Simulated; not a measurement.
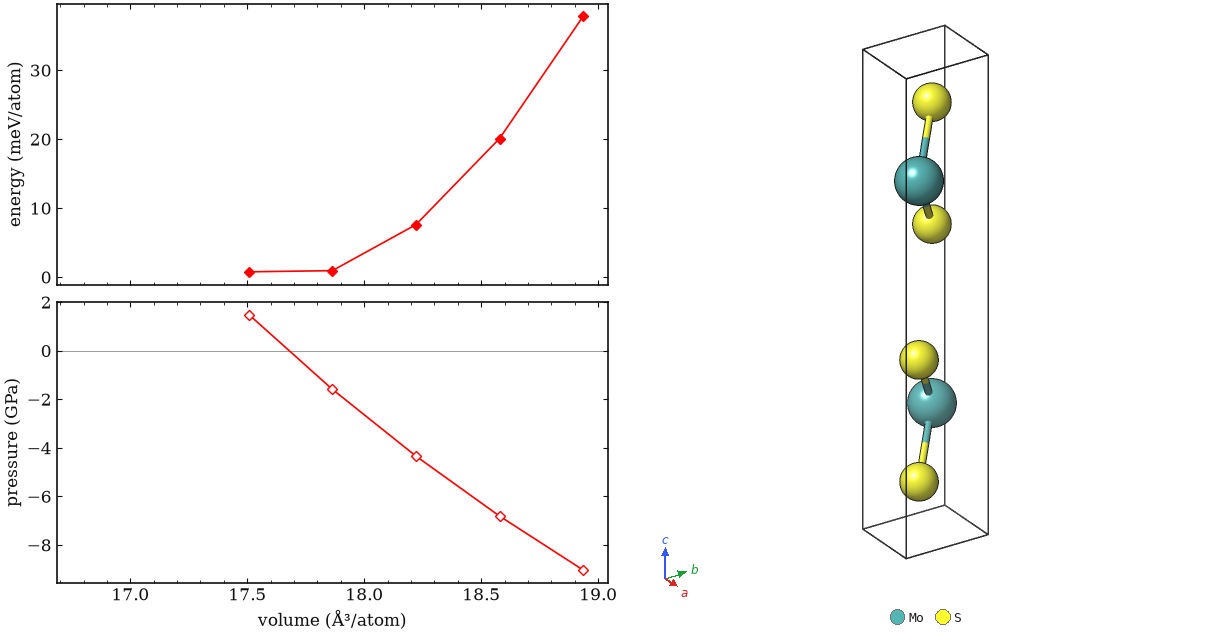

The figure shows the energy and pressure against volume for MoS₂, space group P6_3/mmc (No. 194). The conventional cell is drawn beside the plot.

Cell as given: a = 3.169 Å, b = 3.169 Å, c = 12.324 Å, α = 90.00°, β = 90.00°, γ = 120.00°; 6 atoms.

Computed with an electronic-structure code: plane-wave DFT, no spin polarisation; energies at scaled volumes of the given cell, shape and fractions fixed, counted from the fit's minimum, third-order Birch-Murnaghan fit. Level: PBE with D4.

| setting | value |
| --- | --- |
| k mesh | 10×10×3 |
| occupations | Fermi–Dirac |
| smearing width | 0.05 eV |
| potentials | built-in PAW |
| wave cutoff | 420 eV |
| density cutoff | 1680 eV |

The points at volume 16.79 Å³/atom and 17.15 Å³/atom are left out of the plot. What values does the calculation give there?

```tsv
volume (Å³/atom)	energy (meV/atom)	pressure (GPa)
16.79	23.02	8.75
17.15	7.86	4.92
```

Limits of the calculation: the atomic fractions, and in a volume scan the shape, are frozen while scaling, which makes layered, chain and framework solids too stiff.

Timing: the PBE+D4 equation of state behind this (6 atoms in its input) took 23 s of wall time on 2 threads of Arm Neoverse V1. The host was shared, so the time is rough. The program was a development build.
